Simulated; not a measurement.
Band edges of ZnCdSe2 (space group P-4m2, No. 115).

Input

```yaml
crystal:
  lattice:
    - [4.15045226, 0.0, 0.0]
    - [0.0, 4.15045226, 0.0]
    - [0.0, 0.0, 5.96197231]
  atoms:
    - { symbol: Zn, position: [0.5, 0.5, 0.5] }
    - { symbol: Cd, position: [0.0, 0.0, 0.0] }
    - { symbol: Se, position: [0.0, 0.5, 0.72607741] }
    - { symbol: Se, position: [0.5, 0.0, 0.27392259] }
basis:
  ecutwfc: 420
kpoints:
  mp_grid: { grid: [10, 10, 8] }
hamiltonian:
  xc: pbe
scf:
  occupations: { method: gaussian, width: 0.05 }
output:
  forces: true
  eigenvalues: true
  eigenstates:
    nscf_kmesh: { grid: [26, 26, 20] }
    top_band: c6
    de_dk: true
    localisation: true
  stress: true
checkpoint:
  write: ck
  compress: false
  write_wavefunctions: false
  write_every: 100000
```

Run with:

```sh
dft run input.yaml --threads 1 --pin off --max-ram 3072MiB --backend cpu --events-out ev --progress --plain --runs-dir out
```

These are results of DFT PBE, scalar-relativistic, plane waves, PAW; levels and slopes on a dense k mesh at the converged density, not measurements. No spin polarisation. k mesh for the levels: 26×26×20. The geometry was not relaxed. The cell comes from a database of computed structures, not from a measurement.

Masses come from a second pass at points close to the extrema; at the energies drawn a band may no longer be parabolic.

The gap is direct, 0.78 eV at this level of theory, which underestimates gaps and can reorder valleys that lie close.

Valence band: one maximum at Γ, two bands meeting there, with masses of 0.069 and 3.34 mₑ along x, 0.069 and 3.34 mₑ along y and 0.67 mₑ along z; two equivalent maxima at R, 0.57 eV below the edge, principal masses 0.24, 3.17 and 8.32 mₑ. Band 32 forms the valence edge; band 31 meets it there.
Conduction band: one minimum at Γ, principal masses 0.072, 0.072 and 0.084 mₑ. Band 33 forms the conduction edge.

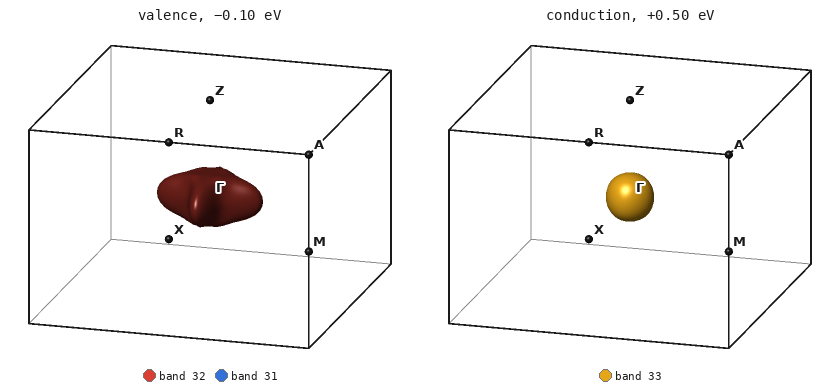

Constant-energy surfaces near the two band edges, measured from each edge.

Where one band's surface lies inside another's, the outer one hides all or part of it.

Spin-orbit coupling, left out here, can change the gap, its kind, the place of the band edges and the masses, since the compound holds Cd and Se.

Cost: the run behind this (4 atoms in its input) took 5.3 min of wall time on one thread of Intel Xeon Platinum 8259CL (Skylake/Cascade Lake), with a peak memory of 2.1 GiB. The host was shared, and the program was a development build.
